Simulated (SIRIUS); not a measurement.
# A series of single points on Sn

System: Sn (Im-3m, 1 atom in the cell).
Method: Kohn-Sham DFT of a periodic cell, PBEsol, dojo-sr-pbesol-0.4.1-standard, no spin polarisation (SIRIUS 7.10.0).

The 7 runs differ only in the geometry, by an even scaling of the cell at fixed fractional positions. The structure derives from a Materials Project entry.

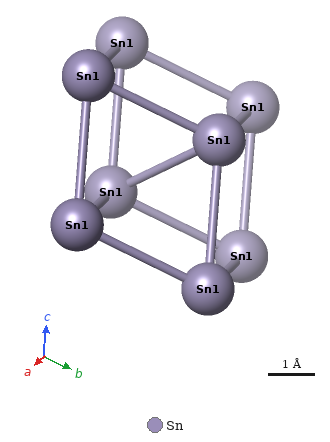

Figure 1. The structure of run 4 (ball-and-stick view of the cell of the calculation, seen slightly off an axis; atoms are numbered from 1 in the order of the input).

**Input of run 4**
```
{
  "control": {
    "processing_unit": "cpu",
    "verbosity": 2,
    "num_bands_to_print": 14,
    "print_forces": true,
    "print_stress": true
  },
  "parameters": {
    "electronic_structure_method": "pseudopotential",
    "xc_functionals": ["XC_GGA_X_PBE_SOL", "XC_GGA_C_PBE_SOL"],
    "gk_cutoff": 8.5,
    "pw_cutoff": 17.0,
    "ngridk": [10, 10, 10],
    "shiftk": [0, 0, 0],
    "smearing": "fermi_dirac",
    "smearing_width": 0.0018374661,
    "num_bands": 14,
    "num_mag_dims": 0,
    "num_dft_iter": 100,
    "energy_tol": 1e-08,
    "density_tol": 1e-06
  },
  "iterative_solver": {
    "type": "davidson",
    "min_tolerance": 1e-09,
    "tolerance_scale": [0.1, 0.25]
  },
  "mixer": {
    "type": "anderson",
    "beta": 0.7,
    "max_history": 8
  },
  "settings": {
    "tol_ne": 1e-10,
    "pseudo_grid_cutoff": 6.5
  },
  "unit_cell": {
    "lattice_vectors": [
      [-0.57735026919, 0.57735026919, 0.57735026919],
      [0.57735026919, -0.57735026919, 0.57735026919],
      [0.57735026919, 0.57735026919, -0.57735026919]
    ],
    "lattice_vectors_scale": 6.201388015,
    "atom_coordinate_units": "lattice",
    "atom_types": ["Sn"],
    "atom_files": {
      "Sn": "Sn.json"
    },
    "atoms": {
      "Sn": [
        [0.0, 0.0, 0.0]
      ]
    }
  }
}
```

Command:
```bash
upf_to_json Sn.upf
OMP_NUM_THREADS=1 sirius.scf --input=sirius.json --output=out.json --task=0
```

Lattice vectors (Å) and fractional positions of run 4:
```
  -1.894652    1.894652    1.894652
   1.894652   -1.894652    1.894652
   1.894652    1.894652   -1.894652
Sn  0.000000  0.000000  0.000000
```

Run 6 has the same physical settings and fractional positions; its lattice vectors (Å) are:
```
  -1.919584    1.919584    1.919584
   1.919584   -1.919584    1.919584
   1.919584    1.919584   -1.919584
```

**Results, with one run withheld**

```csv
run,volume per atom (Å³),"free energy per atom, from the lowest run given (meV)",pressure (GPa)
1,25.573,1.43,1.00
2,26.117,0.00,−0.17
3,26.661,2.28,−1.19
4,27.205,7.83,−2.09
5,27.749,16.23,−2.88
6,28.293,?,?
7,28.837,40.45,−4.23
```

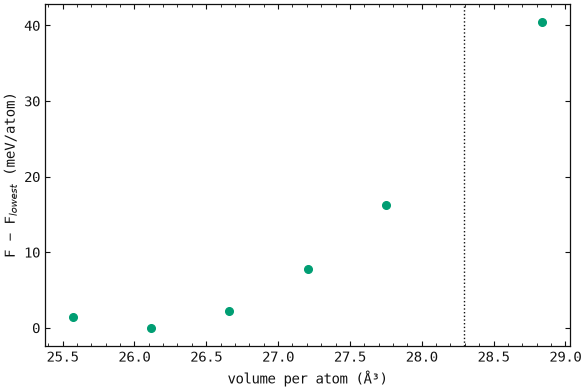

Figure 2. Free energy per atom of the runs given; the dotted line marks run 6.

What should run 6 give?

A cubic polynomial in V^(−2/3) (the Birch–Murnaghan form), fitted to the 6 runs given, misses them by at most 0.01 meV per atom. With x = V^(−2/3) − 0.11114 Å⁻², it reads F = 5.2576 − 3929.9 x + 7.2292e+05 x² + 2.8937e+06 x³ (meV per atom). At run 6 it gives 27.22 meV per atom, and the run itself gives 27.20. The slope of the fit gives a pressure −dF/dV of −3.58 GPa there, and the run prints −3.59 GPa. The fit has its minimum at 26.044 Å³ per atom, where V d²F/dV² gives 52.9 GPa: the bulk modulus at this level, since symmetry fixes the shape and the positions.

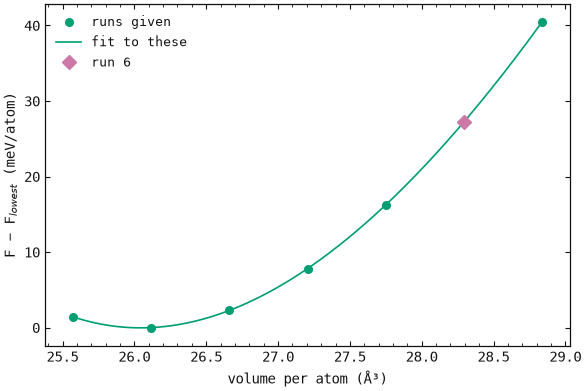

Figure 3. The fit and the withheld run.

**Some lines of the output (run 6)**
```
[...]
[find] Efermi                         :       0.38073220
[find] Total energy                   :     -78.62792544 (Ha),    -157.25585089 (Ry)
[find] Free energy (E-TS)             :     -78.62821157 (Ha),    -157.25642314 (Ry)
[find] Efermi                         :       0.38073680
[find] Total energy                   :     -78.62792548 (Ha),    -157.25585097 (Ry)
[find] Free energy (E-TS)             :     -78.62821161 (Ha),    -157.25642322 (Ry)
[find] Efermi                         :       0.38074155
[find] Total energy                   :     -78.62792550 (Ha),    -157.25585100 (Ry)
[find] Free energy (E-TS)             :     -78.62821162 (Ha),    -157.25642324 (Ry)
[find] Efermi                         :       0.38074348
[find] Total energy                   :     -78.62792550 (Ha),    -157.25585101 (Ry)
[find] Efermi                         :       0.38074313
[find] Efermi                         :       0.38074341
[find] Efermi                         :       0.38074352
```

Timing: 7 timed runs behind this (PBEsol single point) took 22 to 29 s of wall time each (median 23 s), on one thread of Arm Neoverse V1. The hosts were shared with other jobs.
